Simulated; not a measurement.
## Band-structure calculation, with input and output: MgO2 (part 2 of 2)

The same run, continued: MgO2 (Pa-3, 12 atoms in the cell); DFT, HSE06, plane waves, PAW, no spin polarisation; cutoff 420 eV, 4×4×4 k-mesh, fixed occupations. The structure derives from a Materials Project entry. The geometry comes from this level: r2SCAN.

Geometry of the input (Å; fractional positions):
```
4.8340  0.0000  0.0000
0.0000  4.8340  0.0000
0.0000  0.0000  4.8340
Mg 0.0000  0.5000  0.5000
Mg 0.5000  0.5000  0.0000
Mg 0.5000  0.0000  0.5000
Mg 0.0000  0.0000  0.0000
O  0.4112  0.0888  0.9112
O  0.0888  0.9112  0.4112
O  0.9112  0.4112  0.0888
O  0.5888  0.5888  0.5888
O  0.4112  0.4112  0.4112
O  0.0888  0.5888  0.9112
O  0.9112  0.0888  0.5888
O  0.5888  0.9112  0.0888
```

Output, continued:
```
  k-point 0: bands = ["-71.2869", "-71.2851", "-71.2851", "-71.2851", "-36.2098", "-36.2098", "-36.2098", "-36.2015", "-36.1969", "-36.1969", "-36.1969", "-36.1949", "-36.1949", "-36.1882", "-36.1882", "-36.1882", "-17.0835", "-16.2352", "-16.2352", "-16.2352", "-10.2430", "-10.2430", "-10.2430", "-9.8044", "0.0251", "0.1753", "0.1753", "0.1753", "0.3856", "0.3856", "0.3856", "1.1015", "1.1015", "2.1662", "2.1662", "2.1662", "3.6433", "3.6433", "3.6433", "5.1379", "5.1379", "5.1379", "5.6373", "5.6373", "12.8494", "12.8494", "12.8494", "12.9113", "14.1902", "18.6643", "18.6643"]
  k-point 1: bands = ["-71.2866", "-71.2854", "-71.2851", "-71.2851", "-36.2079", "-36.2079", "-36.2070", "-36.2014", "-36.1988", "-36.1973", "-36.1964", "-36.1956", "-36.1943", "-36.1917", "-36.1895", "-36.1895", "-16.9609", "-16.3602", "-16.2220", "-16.2219", "-10.2429", "-10.2403", "-10.1989", "-9.8903", "-0.4550", "-0.4014", "-0.1351", "0.1304", "0.5689", "0.7185", "0.8873", "1.2029", "1.3552", "1.8318", "1.8636", "2.2236", "3.9838", "4.0905", "4.1311", "5.0799", "5.1016", "5.2917", "5.4209", "5.6166", "12.2504", "12.5378", "12.7506", "12.8245", "15.2545", "18.2601", "18.5723"]
  k-point 2: bands = ["-71.2860", "-71.2860", "-71.2851", "-71.2851", "-36.2036", "-36.2036", "-36.2034", "-36.2034", "-36.1996", "-36.1996", "-36.1978", "-36.1978", "-36.1926", "-36.1926", "-36.1922", "-36.1922", "-16.6618", "-16.6618", "-16.2086", "-16.2086", "-10.2399", "-10.2399", "-10.0655", "-10.0655", "-0.6867", "-0.6867", "-0.1766", "-0.1766", "0.8041", "0.8041", "1.1327", "1.1327", "1.5731", "1.5731", "2.0204", "2.0204", "4.6470", "4.6470", "4.7570", "4.7570", "4.9099", "4.9099", "5.5131", "5.5131", "12.0914", "12.0914", "12.6924", "12.6924", "16.8223", "16.8223", "18.4477"]
  k-point 10: bands = ["-71.2856", "-71.2856", "-71.2856", "-71.2856", "-36.2133", "-36.2133", "-36.2133", "-36.2133", "-36.1919", "-36.1919", "-36.1919", "-36.1919", "-36.1905", "-36.1905", "-36.1905", "-36.1905", "-16.3792", "-16.3792", "-16.3792", "-16.3792", "-10.2913", "-10.2913", "-10.2913", "-10.2913", "-0.0742", "-0.0742", "-0.0742", "-0.0742", "0.3869", "0.3869", "0.3869", "0.3869", "2.0858", "2.0858", "2.0858", "2.0858", "4.8931", "4.8931", "4.8931", "4.8931", "5.0528", "5.0528", "5.0528", "5.0528", "12.7851", "12.7851", "12.7851", "12.7851", "17.1909", "17.1909", "17.1909"]
```

File rho_z.tsv:
```
# z_ang	rho[e/angstrom^3]
# format = dft-planar-average/11
# lattice	4.833988168	0.000000000	0.000000000
# lattice	0.000000000	4.833988168	0.000000000
# lattice	0.000000000	0.000000000	4.833988168
# sites	12
# site	12	0.000000000	2.416994084	2.416994084
# site	12	2.416994084	2.416994084	0.000000000
# site	12	2.416994084	0.000000000	2.416994084
# site	12	0.000000000	0.000000000	0.000000000
# site	8	1.987543511	0.429450573	4.404537595
# site	8	0.429450573	4.404537595	1.987543511
# site	8	4.404537595	1.987543511	0.429450573
# site	8	2.846444657	2.846444657	2.846444657
# site	8	1.987543511	1.987543511	1.987543511
# site	8	0.429450573	2.846444657	4.404537595
# site	8	4.404537595	0.429450573	2.846444657
# site	8	2.846444657	4.404537595	0.429450573
0.000000	1.704894e0
0.134277	1.579159e0
0.268555	1.278969e0
0.402832	9.619939e-1
0.537110	7.265646e-1
0.671387	5.591600e-1
0.805665	4.166637e-1
0.939942	3.007222e-1
1.074220	2.310857e-1
1.208497	2.093889e-1
1.342774	2.310857e-1
1.477052	3.007222e-1
1.611329	4.166637e-1
1.745607	5.591600e-1
1.879884	7.265646e-1
2.014162	9.619939e-1
2.148439	1.278969e0
2.282717	1.579159e0
2.416994	1.704894e0
2.551272	1.579159e0
2.685549	1.278969e0
2.819826	9.619939e-1
2.954104	7.265646e-1
3.088381	5.591600e-1
3.222659	4.166637e-1
3.356936	3.007222e-1
3.491214	2.310857e-1
3.625491	2.093889e-1
3.759769	2.310857e-1
3.894046	3.007222e-1
4.028323	4.166637e-1
4.162601	5.591600e-1
4.296878	7.265646e-1
4.431156	9.619939e-1
4.565433	1.278969e0
4.699711	1.579159e0
```

File v_z.tsv:
```
# z_ang	v_es[eV]	v_tot[eV]
# format = dft-planar-average/11
# xc	hse06
# density_cutoff_ev	1680
# datasets	Mg=:simpson_from_first_knot:soft:fock:shift=0	O=:simpson_from_first_knot:soft:fock:shift=0
# lattice	4.833988168	0.000000000	0.000000000
# lattice	0.000000000	4.833988168	0.000000000
# lattice	0.000000000	0.000000000	4.833988168
# sites	12
# site	12	0.000000000	2.416994084	2.416994084
# site	12	2.416994084	2.416994084	0.000000000
# site	12	2.416994084	0.000000000	2.416994084
# site	12	0.000000000	0.000000000	0.000000000
# site	8	1.987543511	0.429450573	4.404537595
# site	8	0.429450573	4.404537595	1.987543511
# site	8	4.404537595	1.987543511	0.429450573
# site	8	2.846444657	2.846444657	2.846444657
# site	8	1.987543511	1.987543511	1.987543511
# site	8	0.429450573	2.846444657	4.404537595
# site	8	4.404537595	0.429450573	2.846444657
# site	8	2.846444657	4.404537595	0.429450573
0.000000	-4.456497e0	-1.472068e1
0.134277	-3.826193e0	-1.397233e1
0.268555	-2.364405e0	-1.219488e1
0.402832	-5.978479e-1	-9.948118e0
0.537110	1.552638e0	-7.238807e0
0.671387	3.843571e0	-4.373044e0
0.805665	5.952695e0	-1.789155e0
0.939942	7.857033e0	4.362491e-1
1.074220	9.385920e0	2.205014e0
1.208497	9.972973e0	2.887055e0
1.342774	9.385920e0	2.205014e0
1.477052	7.857033e0	4.362491e-1
1.611329	5.952695e0	-1.789155e0
1.745607	3.843571e0	-4.373044e0
1.879884	1.552638e0	-7.238807e0
2.014162	-5.978479e-1	-9.948118e0
2.148439	-2.364405e0	-1.219488e1
2.282717	-3.826193e0	-1.397233e1
2.416994	-4.456497e0	-1.472068e1
2.551272	-3.826193e0	-1.397233e1
2.685549	-2.364405e0	-1.219488e1
2.819826	-5.978479e-1	-9.948118e0
2.954104	1.552638e0	-7.238807e0
3.088381	3.843571e0	-4.373044e0
3.222659	5.952695e0	-1.789155e0
3.356936	7.857033e0	4.362491e-1
3.491214	9.385920e0	2.205014e0
3.625491	9.972973e0	2.887055e0
3.759769	9.385920e0	2.205014e0
3.894046	7.857033e0	4.362491e-1
4.028323	5.952695e0	-1.789155e0
4.162601	3.843571e0	-4.373044e0
4.296878	1.552638e0	-7.238807e0
4.431156	-5.978479e-1	-9.948118e0
4.565433	-2.364405e0	-1.219488e1
4.699711	-3.826193e0	-1.397233e1
```

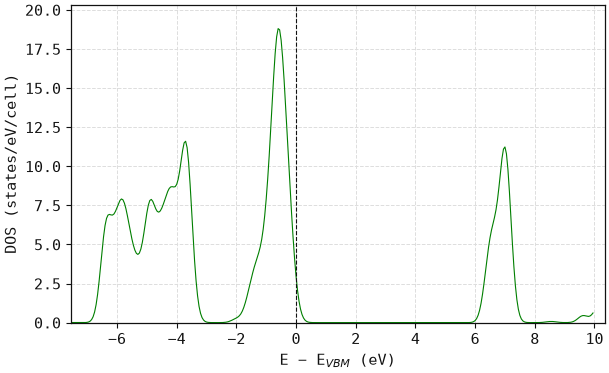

*Density of states (the curve is built from the levels of the k mesh with Gaussians 0.4 eV wide, which also blur the band edges), with energies from the valence-band top.*

There is a gap of 6.36 eV on the k-point mesh. Small ripples come from the finite k-point mesh.

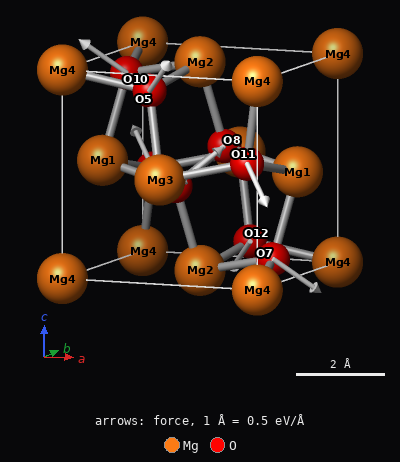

*Forces on the atoms as white arrows (ball-and-stick view of the cell of the calculation, seen slightly off an axis; atoms are numbered from 1 in the order of the input).*

The largest act on all 8 O atoms (0.74 eV/Å). The geometry is not a stationary point of this energy.

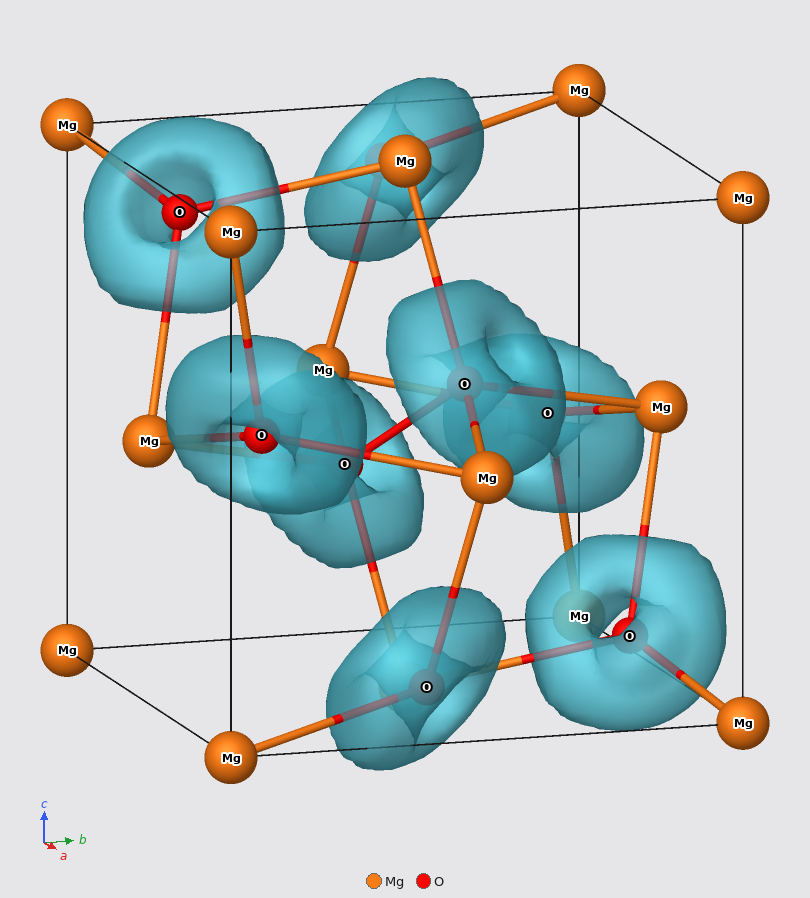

*Isosurface of the electron localisation function at 0.75 (cyan), seen slightly off an axis. Core shells and regions of very low density are left out. Sticks mark near contacts. The outline is the cell set on symmetry axes.*

Values along some short contacts: O–O (1.49 Å): the ELF peaks at about 0.75 between the atoms (a covalent bond). Mg–O (2.08 Å): the ELF is about 0.40 at the midpoint. The fields are those of the smooth PAW valence density.

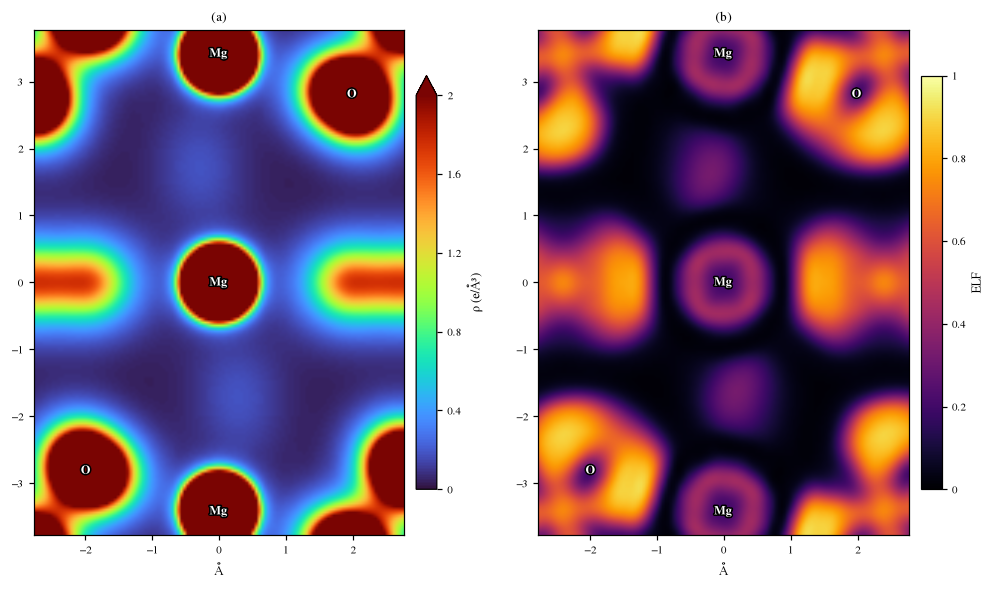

*(a) valence charge density (pseudo); (b) ELF on the (101) plane of the conventional cell.*

Mg–O (2.08 Å): ρ at the midpoint is about 0.36 e/Å³; the ELF is about 0.40 at the midpoint. Away from the nuclei the density in this plane falls to 0.04 e/Å³ at its lowest.

Summary:

| quantity | value |
| --- | --- |
| outcome | converged |
| space group (tolerance 0.01 Å) | Pa-3 (205) |
| electrons treated | 88 |
| free energy | −12234.3835 eV |
| Fermi energy | 5.637 eV |
| gap on the k-point mesh | 6.36 eV |
| pressure | −1.29 GPa |
| largest force (length of the vector) | 0.739 eV/Å |
| wall time | 7.9 min (CPU time 12 min) |
| peak memory | 1.7 GiB |

Remarks:

Warnings of the run: the exchange loop's threshold is looser than advised for the stress; the SCF threshold is looser than advised for the printed stress.

Hardware used: 4 threads of Intel Xeon at 2.5 GHz (Skylake/Cascade Lake). The host was shared with other jobs. The program was a development build.
